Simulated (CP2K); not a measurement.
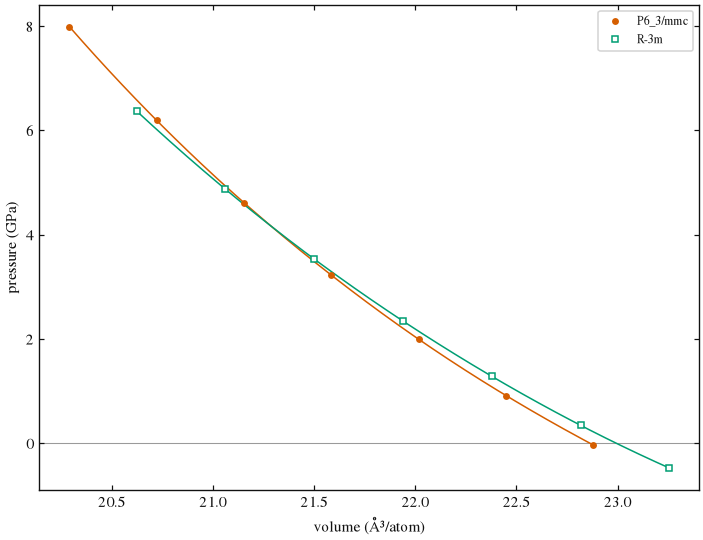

The picture above shows the pressure against volume, with one curve for each structure, for Cd.

Computed with CP2K 2026.2: DFT in Gaussian orbitals with a plane-wave density, no spin polarisation; energies at scaled volumes of the given cell, shape and fractions fixed, counted from the fit's minimum, third-order Birch-Murnaghan fit. Level: PBE.

- occupations: Fermi–Dirac
- smearing width: 0.05 eV
- potentials: GTH PBE with UZH TZVP basis
- density cutoff: 6123 eV

Settings that differ: P6_3/mmc: k mesh 10×10×5; R-3m: k mesh 10×10×10.

### Order the curves by fitted equilibrium volume, smallest first.

P6_3/mmc 22.861, R-3m 22.992 Å³/atom.

### Order the curves by fitted bulk modulus, smallest first.

R-3m 44.0, P6_3/mmc 47.5 GPa.

### For P6_3/mmc: what does the pressure do across the range?

It falls from 7.99 GPa at volume 20.29 Å³/atom to −0.04 GPa at 22.88 Å³/atom.

### For R-3m: what does the pressure do across the range?

It falls from 6.37 GPa at volume 20.62 Å³/atom to −0.48 GPa at 23.26 Å³/atom, and changes sign near 23.00 Å³/atom.

Caveats: the fit and the printed pressures may not fully agree, or the minimum may lie near the end of the range (P6_3/mmc); the atomic fractions, and in a volume scan the shape, are frozen while scaling, which makes layered, chain and framework solids too stiff.

Time and hardware: of two timed runs behind this (PBE equation of state), the shorter took 5.7 min of wall time and the longer 5.9 min, on one thread of Arm Neoverse V1. The hosts were shared with other jobs.
